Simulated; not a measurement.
Consider CdBr₂.

The calculation's input:

```
crystal:
  lattice:
    - [2.0201731383, 1.1663475052, 6.3617576529]
    - [-2.0201731383, 1.1663475052, 6.3617576529]
    - [0.0, -2.3326950105, 6.3617576529]
  atoms:
    - { symbol: Cd, position: [0.0, 0.0, 0.0] }
    - { symbol: Br, position: [0.2500180811, 0.2500180811, 0.2500180811] }
    - { symbol: Br, position: [0.7499819189, 0.7499819189, 0.7499819189] }
basis:
  ecutwfc: 420
kpoints:
  mp_grid: { grid: [9, 9, 9] }
hamiltonian:
  xc: pbe
  dispersion: d3bj
scf:
  occupations: { method: gaussian, width: 0.02 }
output:
  forces: true
  stress: true
  eigenvalues: true
  write_density: true
  write_potential: true
  elf: true
  volumetric_format: npy
relax:
  adjacent_minimum: "off"
  f_tol: 0.01
  max_steps: 30
  cell: { stress_tol: 0.1, fix: [volume] }
```

Command:

```sh
dft run input.yaml --threads 1 --pin off --max-ram 2560MiB --backend cpu --events-out ev --progress --plain --runs-dir out
```

Below, planes, directions and counts refer to the conventional cell (a = 4.02 Å, b = 4.02 Å, c = 19.27 Å, α = 90.00°, β = 90.00°, γ = 120.00°).

The fields are those of the relaxed geometry.

Space group R-3m; changed on purpose from its base cell (volume × 1.03, shape and atoms relaxed).

Theory: DFT PBE+D3(BJ), scalar-relativistic, plane waves, PAW.

What can the converged valence pseudo-density and electron localisation function tell about the bonding?

Cd–Br (2.80 Å): ρ is about 0.28 e/Å³ halfway; the ELF is about 0.30 at the midpoint and 0.15 at its lowest between the atoms; no localised pair shows between them.

Does the calculation make it a metal, or give it a gap?

It is gapped, with a Kohn–Sham gap of 2.8 eV at the computed k-points, an upper bound to the gap of this method.

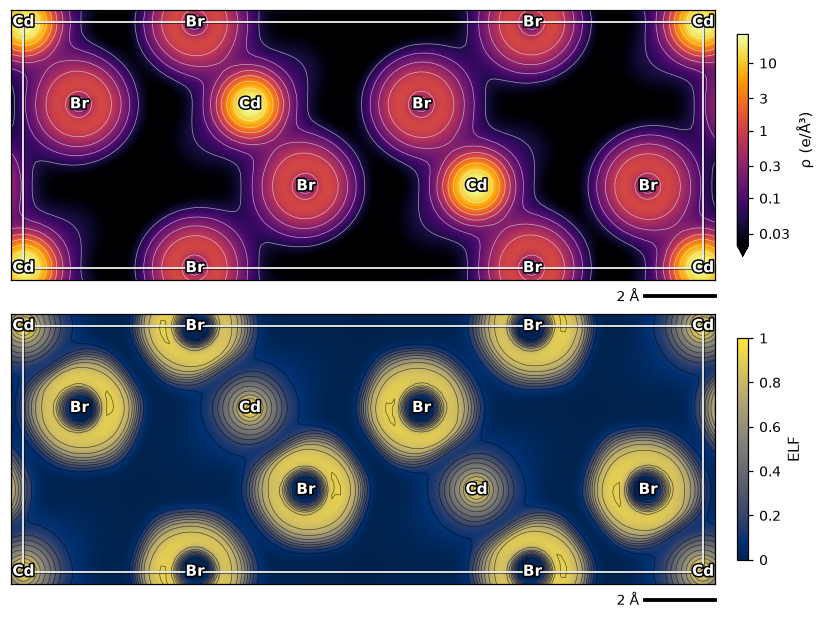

Computed valence pseudo-density and electron localisation function on the (110) plane of the conventional cell, in this order. 

Core electrons are frozen (PAW), and the valence fields are smoothed inside the atomic spheres.

Cost: the PBE+D3(BJ) fixed-volume relaxation behind this (3 atoms in its input) took 94 s of wall time on one thread of Arm Neoverse N1, with a peak memory of 0.48 GiB. The host was shared with other jobs. The program was a development build.
